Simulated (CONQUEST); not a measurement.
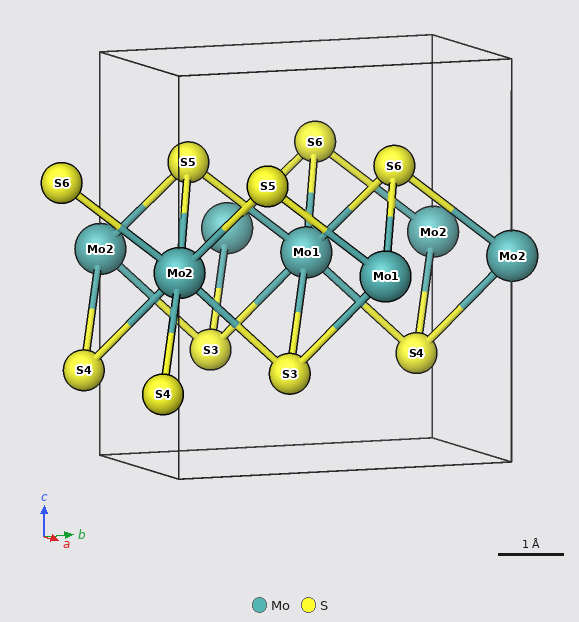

Fig. 1: The structure as given in the input (ball-and-stick view of the cell of the calculation, seen slightly off an axis; bonded neighbours outside the cell are drawn too; atoms are numbered from 1 in the order of the input). Near neighbours in the crystal (not all of them lie inside the picture): Mo has 6 S at 2.34 to 2.58 Å; S has 3 Mo at 2.34 to 2.58 Å.

Run report: MoS₂, converge calculation

The run: converge calculation of MoS₂ (6 atoms in the cell). Method and program: Kohn-Sham DFT of a periodic cell, PBE, PseudoDojo NC PBE, no spin polarisation (CONQUEST 1.3).

The structure derives from a Materials Project entry. It belongs to a series of runs on one base structure; here: grid_cutoff = 130.

### Output
```
Simulation cell dimensions:     6.0990 a0 x    10.5638 a0 x    11.9288 a0

      Atomic coordinates (a0)
         Atom         X         Y         Z  Species
            1    2.8640    5.3826    6.0750        1
            2    5.9135    0.1007    6.0750        1
            3    0.0235    3.5123    2.9537        2
            4    3.0730    8.7942    2.9537        2
            5    2.8411    1.6470    8.9167        2
            6    5.8906    6.9289    8.9167        2

         Monkhorst-Pack mesh:   6 x   4 x   3 gamma-centred
        This calculation includes non-local pseudopotentials,
         with a maximum core radius of      7.91802317

    Job title: MoS2
    Job to be run: static calculation

    Ground state search:
      Support functions represented with PAO basis
      1:1 PAO to SF mapping
      Non-spin-polarised electrons
      Solving for the K matrix using diagonalisation
      Using Fermi-Dirac smearing

    Integration grid size:     32 x   60 x   64

    Integration grid spacing:  0.191 a0 x 0.176 a0 x 0.186 a0

    Number of species:  2
    --------------------------------------------------------
    |   #  mass (au)  Charge (e)  SF Rad (a0)  NSF  Label  |
    --------------------------------------------------------
    |   1     95.940      14.000        8.196   19  Mo     |
    |   2     32.070       6.000        6.290   13  S      |
    --------------------------------------------------------
          SCF tolerance:                 0.00000100
          SCF iterations:               100

    The functional used will be GGA PBE96

           radial cut-off to be used is taken to be max PAO cut-off radius for this species:    7.918023

           greatest ang. mom. for making density from PAOs:  2

           radial cut-off to be used is taken to be max PAO cut-off radius for this species:    6.083497

           greatest ang. mom. for making density from PAOs:  2
    Minimum blocs/proc is     1920. Maximum blocs/proc is     1920
    set_atom_dens: In set_atomic_density, electrons :      52.000000000000
 matrix_size & matrix_size_padH =           90          90

    Screened ion int: energy:    -144.864158069167 Ha

    new_SC_potl: Starting.  Tolerance:  0.10000E-05

    PulayMixSC: Starting Pulay mixing, A_up =  0.500 A_dn =  0.500
    PulayMixSC: Spin non-polarised calculation.
          Harris-Foulkes Energy            :      -184.909042964370030 Ha
          GroundState Energy (E-(1/2)TS)   :      -184.909476431772077 Ha
          Free Energy (E-TS)               :      -184.909909899174096 Ha
          DFT Total Energy                 :      -184.208650216588381 Ha
          Total number of electrons        :        51.999999999997726
    PulayMixSC: Pulay iteration     1 residual:              0.53357E-02
          Harris-Foulkes Energy            :      -185.376415513566769 Ha
          GroundState Energy (E-(1/2)TS)   :      -185.377375279218427 Ha
          Free Energy (E-TS)               :      -185.378335044870056 Ha
          DFT Total Energy                 :      -179.960413954807166 Ha
          Total number of electrons        :        52.000020571353687
    PulayMixSC: Pulay iteration     2 residual:              0.11805E-01
          Harris-Foulkes Energy            :      -184.816385212060709 Ha
          GroundState Energy (E-(1/2)TS)   :      -184.816785625495498 Ha
          Free Energy (E-TS)               :      -184.817186038930288 Ha
          DFT Total Energy                 :      -184.479094092691298 Ha
          Total number of electrons        :        52.000022187269622
    PulayMixSC: Pulay iteration     3 residual:              0.30504E-02
          Harris-Foulkes Energy            :      -184.766941861116038 Ha
          GroundState Energy (E-(1/2)TS)   :      -184.767314853807932 Ha
          Free Energy (E-TS)               :      -184.767687846499825 Ha
          DFT Total Energy                 :      -184.758602800689232 Ha
          Total number of electrons        :        52.000031934121161
    PulayMixSC: Pulay iteration     4 residual:              0.76027E-03
          Harris-Foulkes Energy            :      -184.765259472682260 Ha
          GroundState Energy (E-(1/2)TS)   :      -184.765660732292844 Ha
          Free Energy (E-TS)               :      -184.766061991903399 Ha
          DFT Total Energy                 :      -184.762727748996866 Ha
          Total number of electrons        :        52.000036104384257
    PulayMixSC: Pulay iteration     5 residual:              0.32105E-03
          Harris-Foulkes Energy            :      -184.765104759352766 Ha
          GroundState Energy (E-(1/2)TS)   :      -184.765507294736153 Ha
          Free Energy (E-TS)               :      -184.765909830119568 Ha
          DFT Total Energy                 :      -184.763117425699022 Ha
          Total number of electrons        :        52.000039013118716
    PulayMixSC: Pulay iteration     6 residual:              0.20400E-03
          Harris-Foulkes Energy            :      -184.764723342860350 Ha
          GroundState Energy (E-(1/2)TS)   :      -184.765130078354758 Ha
          Free Energy (E-TS)               :      -184.765536813849167 Ha
          DFT Total Energy                 :      -184.764416436531747 Ha
          Total number of electrons        :        52.000039360169637
    PulayMixSC: Pulay iteration     7 residual:              0.89225E-04
          Harris-Foulkes Energy            :      -184.764685505341220 Ha
          GroundState Energy (E-(1/2)TS)   :      -184.765090742337463 Ha
          Free Energy (E-TS)               :      -184.765495979333707 Ha
          DFT Total Energy                 :      -184.764671589374188 Ha
          Total number of electrons        :        52.000039663262442
    PulayMixSC: Pulay iteration     8 residual:              0.20833E-04
          Harris-Foulkes Energy            :      -184.764682710632940 Ha
          GroundState Energy (E-(1/2)TS)   :      -184.765088289433947 Ha
          Free Energy (E-TS)               :      -184.765493868234927 Ha
          DFT Total Energy                 :      -184.764682600381747 Ha
          Total number of electrons        :        52.000039863235244
    PulayMixSC: Pulay iteration     9 residual:              0.44006E-05
          Harris-Foulkes Energy            :      -184.764682935779263 Ha
          GroundState Energy (E-(1/2)TS)   :      -184.765088471908086 Ha
          Free Energy (E-TS)               :      -184.765494008036882 Ha
          DFT Total Energy                 :      -184.764682591338612 Ha
          Total number of electrons        :        52.000039090511478
    PulayMixSC: Pulay iteration    10 residual:              0.28801E-05
          Harris-Foulkes Energy            :      -184.764683057725250 Ha
          GroundState Energy (E-(1/2)TS)   :      -184.765088572328324 Ha
          Free Energy (E-TS)               :      -184.765494086931426 Ha
          DFT Total Energy                 :      -184.764683023145011 Ha
          Total number of electrons        :        52.000039264826448
    PulayMixSC: Pulay iteration    11 residual:              0.89468E-06
    PulayMixSC: Reached SCF tolerance of  0.89468E-06 after     11 iterations
      | Number of electrons      =        52.000039
      |* band energy as 2Tr[K.H] =       -42.071293074981156 Ha
      |  screened ion-ion energy =      -144.864158069167217 Ha
      |  Ha correction           =         1.963886988998703 Ha
      |  XC correction           =         0.206848261488529 Ha
      | GS Energy as E-(1/2)TS   =      -184.765088572328324 Ha
      | Free Energy as E-TS      =      -184.765494086931426 Ha
      |* Harris-Foulkes energy   =      -184.764683057725250 Ha
      |* DFT total energy        =      -184.764683023145011 Ha
      |  estimated accuracy      =        -0.000000034580239 Ha

    force: Forces on atoms (Ha/a0)
    force:  Atom   X              Y              Z
    force:     1   0.0016672509  -0.0116499093  -0.0310441406
    force:     2   0.0016672521  -0.0116499120  -0.0310441431
    force:     3  -0.0083877068  -0.0006806163   0.0116112418
    force:     4  -0.0083877068  -0.0006806126   0.0116112438
    force:     5   0.0067108226   0.0121422958   0.0195340166
    force:     6   0.0067108228   0.0121422993   0.0195340174

    force: Maximum force :        0.03104414(Ha/a0) on atom         2 in z direction
    force: Force Residual:        0.02504612 Ha/a0
    force: Total stress:         -1.64973907    -0.75727363    -3.35988739 GPa
                            -0.75727363     0.61857455    -2.76467418
                            -3.35988739    -2.76467418    -1.55187904
    force: Average pressure:      0.86101452 GPa

    force: Finished force
    get_E_and_F: Change in energy during last step of electronic optimisation: -0.12195E-06

    BIBLIOGRAPHY: Please consider citing the following references in the conquest.bib file

    CONQUEST:         Bowler2002pt, Miyazaki2004, Nakata2020
    Basis:            Bowler2019
    DM:               Bowler:2006xr
    Pseudopotentials: Hamann2013, Bowler2019
    XC functional:    Perdew1996
```

### File coords.dat
```
    6.0990240991     0.0000000000     0.0000000000
    0.0000000000    10.5638196143     0.0000000000
    0.0000000000     0.0000000000    11.9288459328
6
  0.4695810000   0.5095310000   0.5092730000 1 T T T
  0.9695810000   0.0095310000   0.5092730000 1 T T T
  0.0038540000   0.3324810000   0.2476140000 2 T T T
  0.5038540000   0.8324810000   0.2476140000 2 T T T
  0.4658220000   0.1559130000   0.7474890000 2 T T T
  0.9658220000   0.6559130000   0.7474890000 2 T T T
```

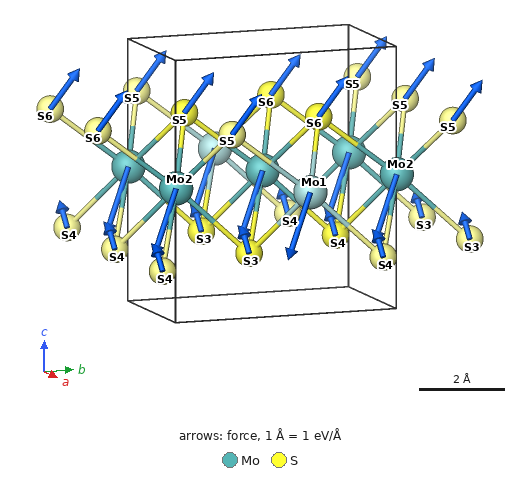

Fig. 2: Forces on the atoms as blue arrows (ball-and-stick view of the cell of the calculation, seen slightly off an axis; neighbours outside the cell are drawn fainter; atoms are numbered from 1 in the order of the input). The largest act on Mo1, Mo2 (1.71 eV/Å); S5, S6 (1.23 eV/Å); S3, S4 (0.74 eV/Å). The geometry is not a stationary point of this energy.

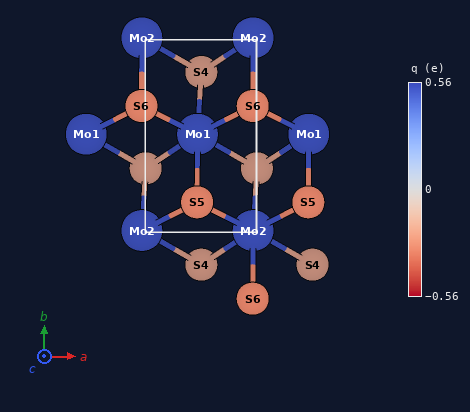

Fig. 3: Mulliken charges, as the colour of each atom (ball-and-stick view of the cell of the calculation, along the c axis; bonded neighbours outside the cell are drawn too; atoms are numbered from 1 in the order of the input). By element: Mo +0.54 and S −0.32 to −0.22 e.

The run was set up as follows.

### Input file
```
IO.Title MoS2
IO.Coordinates coords.dat
IO.FractionalAtomicCoords T
IO.Iprint 2
IO.Iprint_init 1
General.NumberOfSpecies 2
General.PseudopotentialType hamann
AtomMove.TypeOfRun static
AtomMove.FullStress T
Grid.GridCutoff 130
DM.SolutionMethod diagon
Diag.MPMesh T
Diag.GammaCentred T
Diag.MPMeshX 6
Diag.MPMeshY 4
Diag.MPMeshZ 3
Diag.kT 0.00183747
minE.SCTolerance 1e-6
SC.MaxIters 100
IO.AtomChargeOutput T
%block ChemicalSpeciesLabel
1 95.940 Mo
2 32.070 S
%endblock
```

Launch command:
```bash
OMP_NUM_THREADS=1 Conquest
```

### Results in brief

| quantity | value |
| --- | --- |
| outcome | converged |
| space group (tolerance 0.01 Å) | P1 (1) |
| electrons treated | 52 |
| free energy | −5027.7252 eV |
| Fermi energy of the self-consistent step | −4.937 eV |
| gap on the k-point mesh | none (metallic) |
| pressure | 0.86 GPa |
| largest force (length of the vector) | 1.707 eV/Å |
| hardware | 1 thread of Intel Xeon @ 2.60GHz (Ice Lake), 24 GiB of memory available, shared host |
| wall time | 75 s |
| peak memory | 0.91 GiB |
